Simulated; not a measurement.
**A Fermi-surface study of NiAgO2 (space group P6_3/mmc, No. 194)**

Input file:

```yaml
crystal:
  lattice:
    - [2.99916297, 0.0, 0.0]
    - [-1.49958149, 2.59735133, 0.0]
    - [0.0, 0.0, 12.315127]
  atoms:
    - { symbol: Ni, position: [0.0, 0.0, 0.5], spin: 2.0 }
    - { symbol: Ni, position: [0.0, 0.0, 0.0], spin: 2.0 }
    - { symbol: Ag, position: [0.66666667, 0.33333333, 0.75] }
    - { symbol: Ag, position: [0.33333333, 0.66666667, 0.25] }
    - { symbol: O, position: [0.33333333, 0.66666667, 0.418062] }
    - { symbol: O, position: [0.66666667, 0.33333333, 0.918062] }
    - { symbol: O, position: [0.66666667, 0.33333333, 0.581938] }
    - { symbol: O, position: [0.33333333, 0.66666667, 0.081938] }
basis:
  ecutwfc: 420
kpoints:
  mp_grid: { grid: [18, 18, 4] }
hamiltonian:
  xc: pbe
  pseudopotentials: { kind: paw }
scf:
  occupations: { method: gaussian, width: 0.05 }
output:
  forces: true
  eigenvalues: true
  eigenstates:
    nscf_kmesh: { grid: [42, 42, 10] }
    top_band: c6
    de_dk: true
    localisation: true
  stress: true
  populations: true
checkpoint:
  write: ck
  compress: false
  write_wavefunctions: false
  write_every: 100000
magnetization:
  spin_polarized: true
```

Launched as:

```sh
dft run input.yaml --threads 2 --pin off --max-ram 5120MiB --backend cpu --events-out ev --progress --plain --runs-dir out
```

Theory: DFT PBE, scalar-relativistic, plane waves, PAW; levels and slopes on a dense k mesh at the converged density. Collinear spin polarisation. k mesh for the levels: 42×42×10. Cell and positions as given, without relaxation (residual pressure −4 GPa, largest force 0.8 eV/Å). The cell comes from a database of computed structures, not from a measurement.

## 1. The sheets

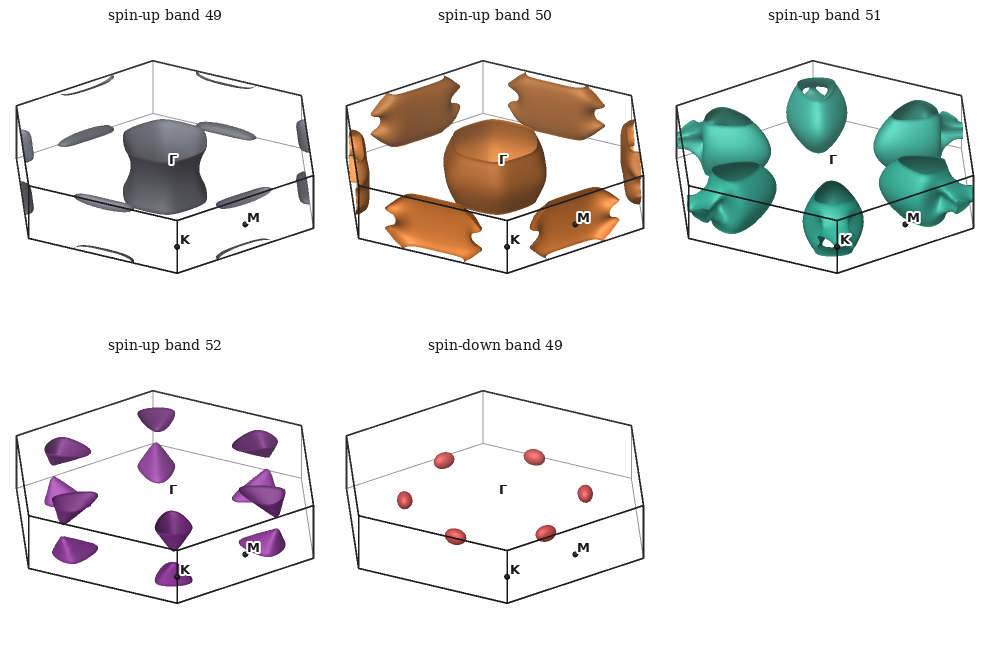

Fermi surface of this crystal. Each panel holds one band. The brighter face of a sheet looks towards empty states.

Q: Summarise the topology of this Fermi surface.

A: Five bands cross the Fermi level; this is a three-dimensional metal.

Spin-up band 49: three hole pockets centred at L (each 0.26 % of the zone) and one open hole tube parallel to Γ–A.
Spin-up band 50: four open hole tubes parallel to Γ–A.
Spin-up band 51: two open electron tubes parallel to Γ–A.
Spin-up band 52: six electron pockets on the H–A line (each 0.60 % of the zone).
Spin-down band 49: six electron pockets on the Γ–M line (each 0.07 % of the zone), only 30 meV deep.
A pocket cut by a face of the zone is counted once with the part on the opposite face.
The shape of the surface of spin-up band 52 and spin-down band 49 changes its kind within 0.03 eV of this level, so small parts may appear, vanish, join or separate.

Q: How large are the density of states and the plasma frequency?

A: The density of states at the Fermi level is 3.6 states/eV per primitive cell. The intraband plasma frequencies along the cartesian axes x, y and z of the cell as given are 2.7, 2.7 and 1.7 eV.

## 2. The two spins

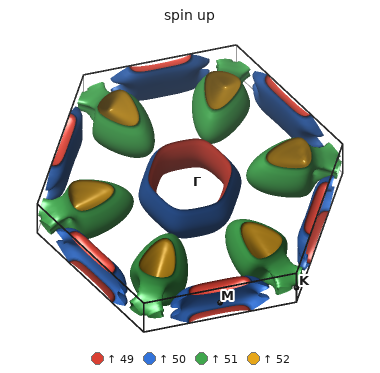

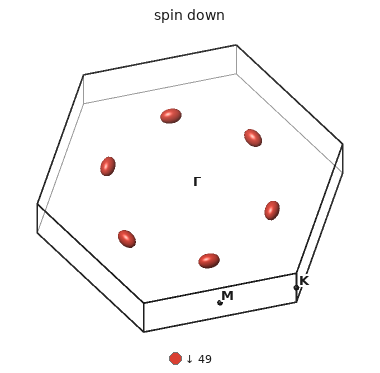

Spin-resolved Fermi surfaces of this crystal; the net moment is 2.0 μB per cell, and spin up is the majority channel.

Q: What is the spin polarisation of the states at the Fermi level?

A: Spin up has four and spin down one band crossing, with 3.4 and 0.21 states/eV per cell, so (N↑ − N↓)/(N↑ + N↓) = 0.88.

## 3. Cuts and bands

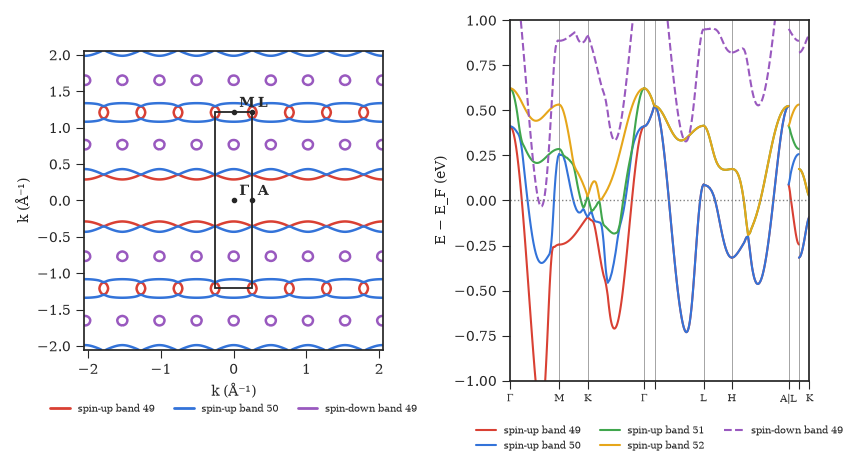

This crystal: cut through the Fermi surface in the plane through Γ, A and M, and the bands that cross the Fermi level.

Q: For each band, read its level at the labelled points (eV from the Fermi level).

A:
| band | Γ | A | K | H | M | L |
| --- | --- | --- | --- | --- | --- | --- |
| spin-up band 49 | +0.41 | +0.52 | −0.09 | −0.32 | −0.24 | +0.09 |
| spin-up band 50 | +0.41 | +0.52 | −0.09 | −0.32 | +0.26 | +0.09 |
| spin-up band 51 | +0.62 | +0.52 | +0.02 | +0.17 | +0.29 | +0.41 |
| spin-up band 52 | +0.62 | +0.52 | +0.02 | +0.17 | +0.53 | +0.41 |
| spin-down band 49 | above | above | +0.92 | +0.82 | +0.89 | +0.95 |

Negative values are filled states; "above" and "below" lie outside the plotted window.

## 4. Speeds

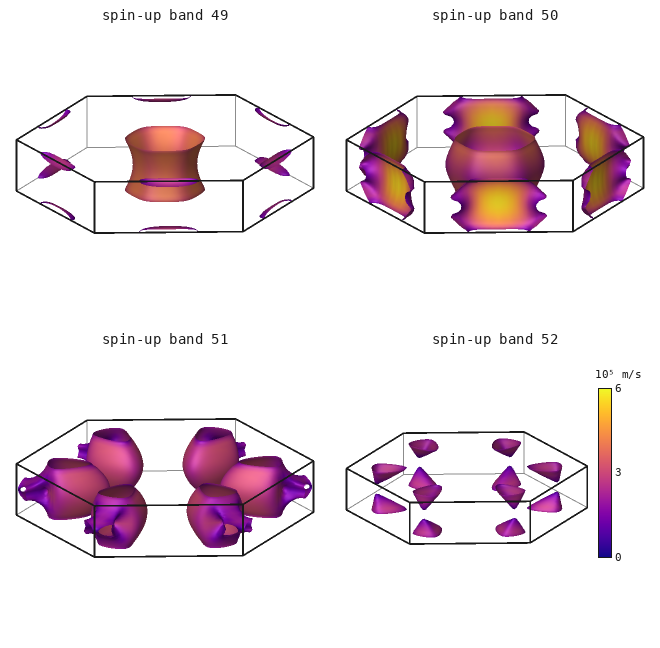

Fermi surface of this crystal (the four sheets of greatest area among five bands), coloured by the Fermi speed.

Q: Give the range and mean of the Fermi speed for each band.

A: Spin-up band 49: 1.6 to 4.1 × 10⁵ m/s over most of the sheet, 3.0 × 10⁵ m/s on average over states. Spin-up band 50: 1.6 to 5.4 × 10⁵ m/s over most of the sheet, 2.9 × 10⁵ m/s on average over states. Spin-up band 51: 1.3 to 3.1 × 10⁵ m/s over most of the sheet, 2.2 × 10⁵ m/s on average over states. Spin-up band 52: 1.1 to 2.7 × 10⁵ m/s over most of the sheet, 2.0 × 10⁵ m/s on average over states.

Q: Which of these bands adds most to the density of states at the Fermi level?

A: Spin-up band 51, with 1.6 of 3.6 states/eV per cell.

## 5. Weight on the atoms

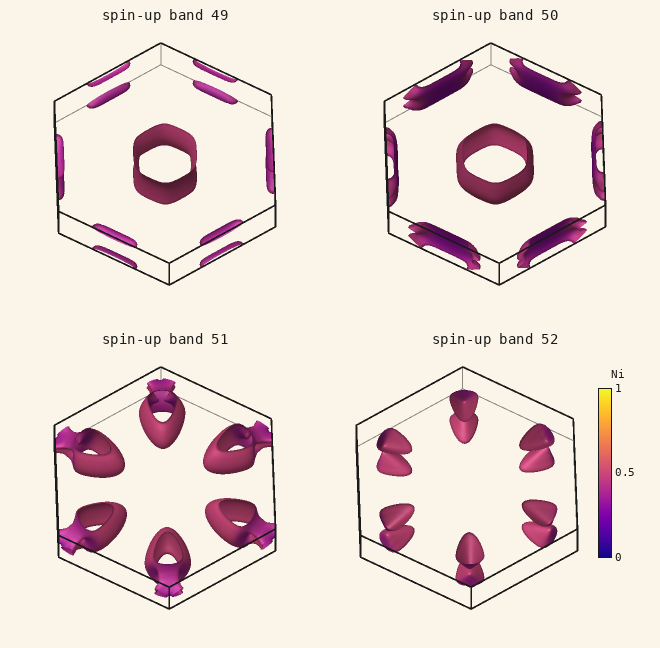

Fermi surface of this crystal (the four sheets of greatest area among five bands), coloured by the weight of the states on Ni (Voronoi cells).

Q: On which elements do the states at the Fermi level lie?

A: Spin-up band 49: Ni (45 %), O (43 %) and Ag (12 %). Spin-up band 50: Ni (43 %), O (40 %) and Ag (16 %). Spin-up band 51: Ni (46 %), O (43 %) and Ag (10 %). Spin-up band 52: Ni (48 %), O (43 %) and Ag (9 %).

No Hubbard term was used, so a compound that is really a magnetic or Mott insulator can come out metallic. Another magnetic order may lie lower. The run ends with a net moment of 2.0 μB a cell, the order reached from its starting moments, not necessarily the lowest. Spin-orbit coupling is left out; with Ag it can split, shift or remove sheets. This solution isn't shown to be the electronic ground state. Necks and pockets thinner than about two mesh steps aren't resolved, so separate pockets may in truth be joined.

The run (self-consistency and the dense mesh) took 11 min on 2 threads of Arm Neoverse N1, on a shared host, peak memory 4 GiB.
